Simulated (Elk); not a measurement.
# Optical-spectrum calculation of MnAu2 (part 1 of 2)

MnAu2 (I4/mmm, 3 atoms in the cell), computed with DFT, LDA (Perdew-Wang), all-electron APW+lo, Dirac cores, scalar-relativistic bands with second-variational spin-orbit coupling (Elk 11.2.3 (patched build)).

The structure derives from an entry of the Crystallography Open Database. It belongs to a series of runs on one base structure; here: spin-orbit coupling with moments along z; Kerr spectrum broadened by 0.5 eV, Elk.

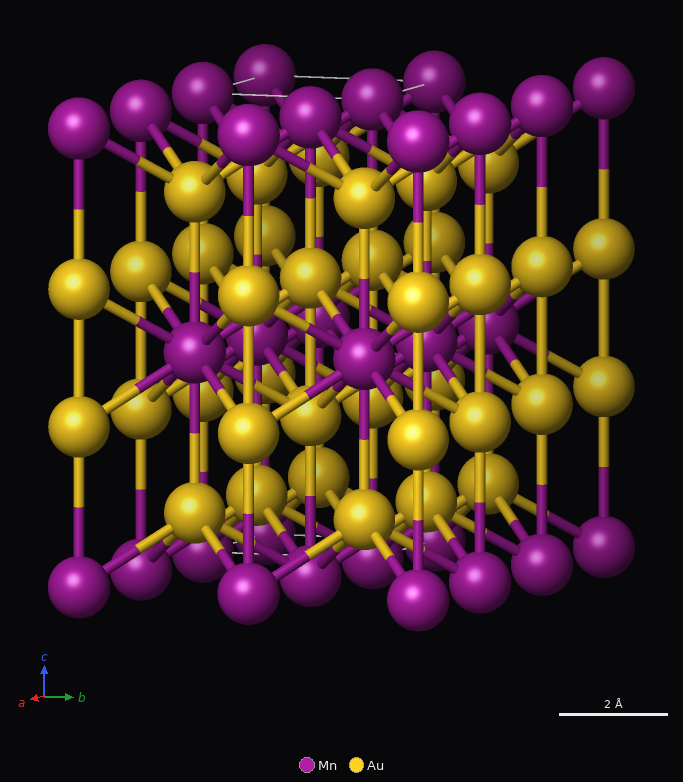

Fig. 1: The input geometry (ball-and-stick view of the cell 2 times as large as that of the calculation, set on its symmetry axes, repeated 3 × 2 × 1, seen slightly off an axis). An atom can appear more than once, as a periodic image.

The input (elk.in)
```
tasks
  0
  15

xctype
  3

rgkmax
  7.5

gmaxvr
  14.0

lmaxapw
  9

lmaxo
  7

lmaxi
  2

nrmtscf
  1.5

nempty
  14

epspot
  1e-06

epsengy
  1e-05

maxscl
  160

lradstp
  4

swidth
  0.0018375

reducebf
  0.5

spinpol
  .true.

cmagz
  .true.

spinorb
  .true.

sppath
  './'

avec
  -3.17757447856 3.17757447856 8.11826343139
  3.17757447856 -3.17757447856 8.11826343139
  3.17757447856 3.17757447856 -8.11826343139

atoms
  2
  'Mn.in'
  1
  0.000000000000 0.000000000000 0.000000000000   0.00000 0.00000 -0.50000
  'Au.in'
  2
  0.350000000000 0.350000000000 0.000000000000   0.00000 0.00000 0.00000
  0.650000000000 0.650000000000 0.000000000000   0.00000 0.00000 0.00000

ngridk
  12 12 12

wplot
  90 100 1
  0 0.33
```

Run as:
```bash
OMP_NUM_THREADS=2 elk
```

Standard output
```
┌─────────────────────────────────┐
│ Elk code version 11.2.3 started │
└─────────────────────────────────┘

┌──────────────────┐
│ Current task : 0 │
└──────────────────┘

Warning(chksvso): spin-orbit splittings by the second variation are low, by 9 per cent in xenon's
 p shell and 22 in radon's: local-orbitals by j (lorbdm 7 and 8, zora) mend levels alone

Warning(gndstate): core states of species 2 leak from the muffin-tin :   0.1960730742E-02

┌───────────────────┐
│ Current task : 15 │
└───────────────────┘

Warning(chksvso): spin-orbit splittings by the second variation are low, by 9 per cent in xenon's
 p shell and 22 in radon's: local-orbitals by j (lorbdm 7 and 8, zora) mend levels alone

Info(writelsj):
 muffin-tin L, S and J expectation values written to LSJ.OUT

┌──────────────────┐
│ Elk code stopped │
└──────────────────┘
--- run 2 ---

┌─────────────────────────────────┐
│ Elk code version 11.2.3 started │
└─────────────────────────────────┘

┌──────────────────┐
│ Current task : 1 │
└──────────────────┘

Warning(chksvso): spin-orbit splittings by the second variation are low, by 9 per cent in xenon's
 p shell and 22 in radon's: local-orbitals by j (lorbdm 7 and 8, zora) mend levels alone

Warning(gndstate): core states of species 2 leak from the muffin-tin :   0.1960687283E-02

┌───────────────────┐
│ Current task : 15 │
└───────────────────┘

Warning(chksvso): spin-orbit splittings by the second variation are low, by 9 per cent in xenon's
 p shell and 22 in radon's: local-orbitals by j (lorbdm 7 and 8, zora) mend levels alone

Info(writelsj):
 muffin-tin L, S and J expectation values written to LSJ.OUT

┌────────────────────┐
│ Current task : 120 │
└────────────────────┘

Warning(chksvso): spin-orbit splittings by the second variation are low, by 9 per cent in xenon's
 p shell and 22 in radon's: local-orbitals by j (lorbdm 7 and 8, zora) mend levels alone

Info(writepmat):
 momentum matrix elements written to file PMAT.OUT

┌──────────────────┐
│ Elk code stopped │
└──────────────────┘
--- run 3 ---

┌─────────────────────────────────┐
│ Elk code version 11.2.3 started │
└─────────────────────────────────┘

┌────────────────────┐
│ Current task : 122 │
└────────────────────┘

Warning(chksvso): spin-orbit splittings by the second variation are low, by 9 per cent in xenon's
 p shell and 22 in radon's: local-orbitals by j (lorbdm 7 and 8, zora) mend levels alone

Info(dielectric):
 dielectric tensor written to EPSILON_ij.OUT
 optical conductivity written to SIGMA_ij.OUT
 plasma frequency written to PLASMA_ij.OUT
 for components
  i = 1, j = 1
  i = 1, j = 2

Info(moke):
 complex Kerr angle in degrees written to KERR.OUT

┌──────────────────┐
│ Elk code stopped │
└──────────────────┘
```

INFO.OUT (set-up, first and last loops)
```
┌─────────────────────────┐
│ Elk code version 11.2.3 │
└─────────────────────────┘

All units are atomic (Hartree, Bohr, etc.)

┌──────────────────────────────────────────┐
│ Ground-state run resuming from STATE.OUT │
└──────────────────────────────────────────┘

Lattice vectors :
  -3.177574479       3.177574479       8.118263431
   3.177574479      -3.177574479       8.118263431
   3.177574479       3.177574479      -8.118263431

Reciprocal lattice vectors :
  0.3242926135E-16  0.9886763237      0.3869784074
  0.9886763237      0.3242926135E-16  0.3869784074
  0.9886763237      0.9886763237     -0.3269850225E-18

Unit cell volume      :    327.8797599
Brillouin zone volume :   0.7565279830

Muffin-tin inner radius fraction :   0.1000000000E-01

Nuclei treated as point charges

Species : 1 (Mn)
 parameters loaded from : Mn.in
 name : manganese
 nuclear charge    :   -25.00000000
 electronic charge :    25.00000000
 atomic mass :    100145.9370
 muffin-tin radius :    1.920000000
 number of radial points in muffin-tin :    749
 inner part over the whole radius :   0.9619167806E-02
 number on inner part of muffin-tin    :    529
 approximate nuclear radius :   0.7074591925E-04
 number of mesh points to nuclear radius :    265
 atomic positions (lattice), magnetic fields (Cartesian) :
  1 :   0.00000000  0.00000000  0.00000000    0.00000000  0.00000000  0.00000000

Species : 2 (Au)
 parameters loaded from : Au.in
 name : gold
 nuclear charge    :   -79.00000000
 electronic charge :    79.00000000
 atomic mass :    359048.0562
 muffin-tin radius :    2.240000000
 number of radial points in muffin-tin :   1049
 inner part over the whole radius :   0.9412852696E-02
 number on inner part of muffin-tin    :    753
 approximate nuclear radius :   0.1033733540E-03
 number of mesh points to nuclear radius :    416
 atomic positions (lattice), magnetic fields (Cartesian) :
  1 :   0.35000000  0.35000000  0.00000000    0.00000000  0.00000000  0.00000000
  2 :  -0.35000000 -0.35000000  0.00000000    0.00000000  0.00000000  0.00000000

Total number of atoms per unit cell :    3
Total muffin-tin volume :    123.8069662
 ratio of muffin-tin to unit cell volume :   0.3775986852

Spin treatment :
 spin-polarised
 spin-orbit coupling
 global magnetic field (Cartesian) :    0.000000000       0.000000000       0.000000000
 collinear magnetisation in z-direction

Number of Bravais lattice symmetries :   16
Number of crystal symmetries         :    8
Crystal has inversion symmetry
Real symmetric eigensolver will be used

k-point grid :     19    19    19
k-point offset :    0.000000000       0.000000000       0.000000000
k-point set is reduced with full crystal symmetry group
Total number of k-points :      910

Muffin-tin radius times maximum |G+k| :    7.500000000
 using average radius
Maximum |G+k| for APW functions       :    3.515625000
Maximum (1/2)|G+k|²                   :    6.179809570
Maximum |G| for potential and density :    14.00000000
Constant for pseudocharge density :    8
 order of it for each species :   15  15
 order of it for pair densities of each species (exact exchange by exxq0 0: 16) :    9  12
Radial integration step length :    4

G-vector grid sizes :     42    42    42
Number of G-vectors :    15177

Maximum angular momentum used for
 APW functions            :    9
 outer part of muffin-tin :    7
 inner part of muffin-tin :    2

Total nuclear charge    :   -183.0000000
Total core charge       :    106.0000000
Total valence charge    :    77.00000000
Total excess charge     :    0.000000000
Total electronic charge :    183.0000000

Effective Wigner radius, rₛ :   0.7534567069

Number of empty states         :     42
Total number of valence states :    162
Total number of core states    :    106

Third-order local-orbitals added for an l without core states : T
Total number of local-orbitals :     99

Exchange-correlation functional :      3     0     0
 Perdew-Wang/Ceperley-Alder, Phys. Rev. B 45, 13244 (1992)
 gradient requirement :    0
 local density approximation (LDA)

Smearing type :    3
 Fermi-Dirac
Smearing width :   0.1837500000E-02
Effective electronic temperature (K) :    580.2366081

Mixing type :    3
 Broyden mixing, J. Phys. A: Math. Gen. 17, L317 (1984)

Potential read in from STATE.OUT

┌──────────────────────────────┐
│ Self-consistent loop started │
└──────────────────────────────┘

┌─────────────────┐
│ Loop number : 1 │
└─────────────────┘

Energies :
 Fermi                       :     0.39420611587303
 sum of occupied eigenvalues :     -24077.714490938
 electron kinetic            :      44908.885111299
 core electron kinetic       :      43019.046946276
 Coulomb                     :     -83380.273471716
 Coulomb potential           :     -67977.882118419
 nuclear-nuclear             :     -3687.2294621241
 electron-nuclear            :     -91484.670798879
 Hartree                     :      11791.626789287
 Madelung                    :     -49391.332412507
 xc potential                :     -1008.4753176272
 xc effective B-field        :    -0.24172751785839
 external B-field            :      0.0000000000000
 exchange                    :     -741.32907408757
 correlation                 :     -18.658733316495
 electron entropic           :    -0.31525693338157E-03
 total energy                :     -39231.376483078
 (external B-field energy excluded from total)

Charges :
 core                        :    106.0000000
 valence                     :    77.00000000
 interstitial                :    7.220483596
 muffin-tins (core leakage)
  species : 1 (Mn)
   atom 1                    :    22.64101209     ( -0.7257672809E-06)
  species : 2 (Au)
   atom 1                    :    76.56925216     (  0.1960730733E-02)
   atom 2                    :    76.56925216     (  0.1960730733E-02)
 total in muffin-tins        :    175.7795164
 total calculated charge     :    182.9958512
 total charge                :    183.0000000
 error                       :   0.4148790749E-02

Moments :
 interstitial                :   0.3240416226
 muffin-tins
  species : 1 (Mn)
   atom 1                    :    3.450387915
  species : 2 (Au)
   atom 1                    :   0.7665517886E-01
   atom 2                    :   0.7665517886E-01
 total in muffin-tins        :    3.603698273
 total moment                :    3.927739895

┌─────────────────┐
│ Loop number : 2 │
└─────────────────┘

Energies :
 Fermi                       :     0.39420722881766
 sum of occupied eigenvalues :     -24077.714835066
 electron kinetic            :      44908.888166573
 core electron kinetic       :      43019.048984727
 Coulomb                     :     -83380.273740601
 Coulomb potential           :     -67977.880995399
 nuclear-nuclear             :     -3687.2294621241
 electron-nuclear            :     -91484.672465783
 Hartree                     :      11791.628187307
 Madelung                    :     -49391.333242901
 xc potential                :     -1008.4799054909
 xc effective B-field        :    -0.24172701365579
 external B-field            :      0.0000000000000
 exchange                    :     -741.32906892363
 correlation                 :     -18.658732917385
 electron entropic           :    -0.31524806073973E-03
 total energy                :     -39231.373691117
 (external B-field energy excluded from total)

Charges :
 core                        :    106.0000000
 valence                     :    77.00000000
 interstitial                :    7.220490024
 muffin-tins (core leakage)
  species : 1 (Mn)
   atom 1                    :    22.64095412     ( -0.7257675598E-06)
  species : 2 (Au)
   atom 1                    :    76.56927793     (  0.1960727936E-02)
   atom 2                    :    76.56927793     (  0.1960727936E-02)
 total in muffin-tins        :    175.7795100
 total calculated charge     :    182.9958512
 total charge                :    183.0000000
 error                       :   0.4148784315E-02

Moments :
 interstitial                :   0.3240453073
 muffin-tins
  species : 1 (Mn)
   atom 1                    :    3.450380826
  species : 2 (Au)
   atom 1                    :   0.7665108133E-01
   atom 2                    :   0.7665108133E-01
 total in muffin-tins        :    3.603682989
 total moment                :    3.927728296

RMS change in Kohn-Sham potential (target) :   0.3116382647E-03 (  0.1000000000E-03)
Absolute change in total energy (target)   :   0.2791961699E-02 (  0.1000000000E-02)

[... loops left out ...]

┌─────────────────┐
│ Loop number : 4 │
└─────────────────┘
```

Timing: the Elk run behind this (3 atoms in its input) needed 23 min of wall time on 2 threads of AMD EPYC 9R45 (Zen 5). The host was shared with other jobs, which can slow a run.
